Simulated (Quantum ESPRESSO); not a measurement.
## A series of single points on TaC

System: TaC (Fm-3m, 2 atoms in the cell).
Method: Kohn-Sham DFT of a periodic cell, PBE with D3(BJ), PseudoDojo 0.4.1 SR PBE standard, no spin polarisation (Quantum ESPRESSO 7.5).

The 7 runs differ only in the geometry, by an even scaling of the cell at fixed fractional positions. The structure derives from an entry of the Crystallography Open Database.

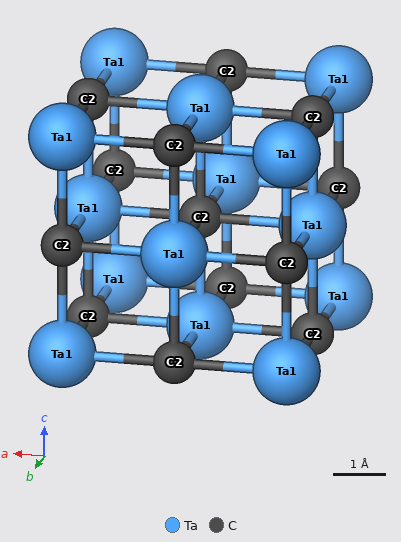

Figure 1. The structure of run 4 (ball-and-stick view of the cell 4 times as large as that of the calculation, set on its symmetry axes, seen at an oblique angle; atoms are numbered from 1 in the order of the input).

**Input of run 4**
```
&CONTROL
  calculation = 'scf'
  prefix = 'pwscf'
  outdir = './tmp'
  pseudo_dir = './pseudo'
  tprnfor = .true.
  tstress = .true.
  disk_io = 'nowf'
/
&SYSTEM
  ibrav = 0
  nat = 2
  ntyp = 2
  ecutwfc = 82
  nbnd = 15
  occupations = 'smearing'
  smearing = 'fd'
  degauss = 0.00367493
  vdw_corr = 'grimme-d3'
  dftd3_version = 4
/
&ELECTRONS
  conv_thr = 4d-10
  electron_maxstep = 120
  mixing_beta = 0.5
/
ATOMIC_SPECIES
Ta   180.9479 Ta.upf
C     12.0110 C.upf
CELL_PARAMETERS angstrom
   0.0000000000    2.2230000000    2.2230000000
   2.2230000000    0.0000000000    2.2230000000
   2.2230000000    2.2230000000    0.0000000000
ATOMIC_POSITIONS crystal
Ta     0.0000000000    0.0000000000    0.0000000000
C      0.5000000000    0.5000000000    0.5000000000
K_POINTS automatic
10 10 10 0 0 0
```

Command:
```bash
OMP_NUM_THREADS=1 pw.x -in pw.in > pw.out
```

Run 6 differs from it as follows:
```diff
-   0.0000000000    2.2230000000    2.2230000000
-   2.2230000000    0.0000000000    2.2230000000
-   2.2230000000    2.2230000000    0.0000000000
+   0.0000000000    2.2522533547    2.2522533547
+   2.2522533547    0.0000000000    2.2522533547
+   2.2522533547    2.2522533547    0.0000000000
```

**Results, with one run withheld**

```csv
run,volume per atom (Å³),"free energy per atom, from the lowest run given (meV)",pressure (GPa)
1,10.326,49.66,24.59
2,10.546,21.98,15.77
3,10.766,5.82,7.82
4,10.985,0.00,0.66
5,11.205,3.49,−5.81
6,11.425,?,?
7,11.645,34.94,−16.88
```

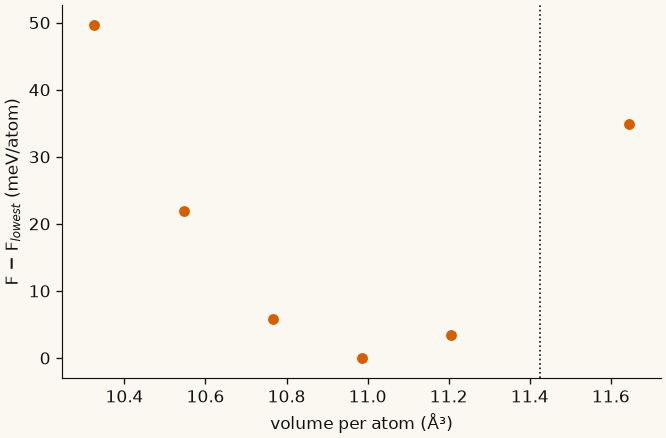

Figure 2. Free energy per atom of the runs given; the dotted line marks run 6.

Fit the runs given and predict run 6.

A cubic polynomial in V^(−2/3) (the Birch–Murnaghan form), fitted to the 6 runs given, misses them by at most 0.01 meV per atom. With x = V^(−2/3) − 0.20344 Å⁻², it reads F = 1.1487 + 1751.4 x + 6.3807e+05 x² + 2.5599e+05 x³ (meV per atom). At run 6 it gives 15.41 meV per atom, and the run itself gives 15.42. The slope of the fit gives a pressure −dF/dV of −11.55 GPa there, and the run prints −11.63 GPa. The two needn't agree exactly: the fit is approximate, and the printed stress is taken on a finite basis. The fit has its minimum at 11.009 Å³ per atom, where V d²F/dV² gives 336 GPa: the bulk modulus at this level, since symmetry fixes the shape and the positions.

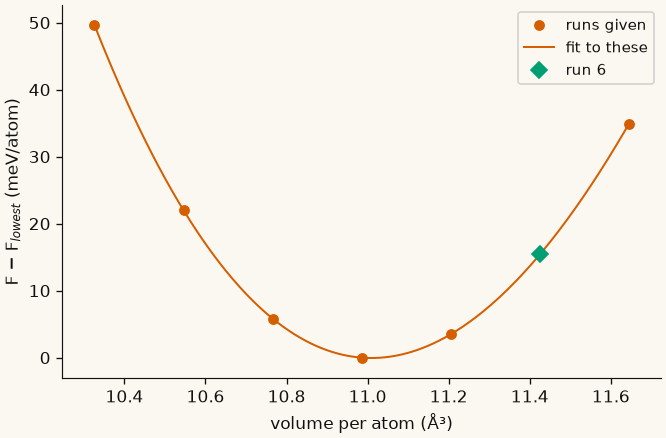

Figure 3. The fit and the withheld run.

**Some lines of the output (run 6)**
```
[...]
     total energy              =    -142.19258859 Ry
     total energy              =    -142.36011522 Ry
     total energy              =    -142.40173907 Ry
     total energy              =    -142.40230398 Ry
     total energy              =    -142.40229526 Ry
     total energy              =    -142.40228701 Ry
     total energy              =    -142.40228136 Ry
     total energy              =    -142.40228272 Ry
     total energy              =    -142.40228274 Ry
     the Fermi energy is    19.1480 ev
!    total energy              =    -142.40228274 Ry
     The total energy is F=E-TS. E is the sum of the following terms:
     Computing stress (Cartesian axis) and pressure
          total   stress  (Ry/bohr**3)                   (kbar)     P=     -116.26
```

Notes: Spin–orbit coupling is left out, which matters for Ta.

Time and hardware: 7 timed runs behind this (PBE+D3(BJ) single point; inputs of 2 atoms) took 12 to 15 s of wall time each (median 13 s), on one thread of Intel Xeon 6975P-C (Granite Rapids). The hosts were shared with other jobs.
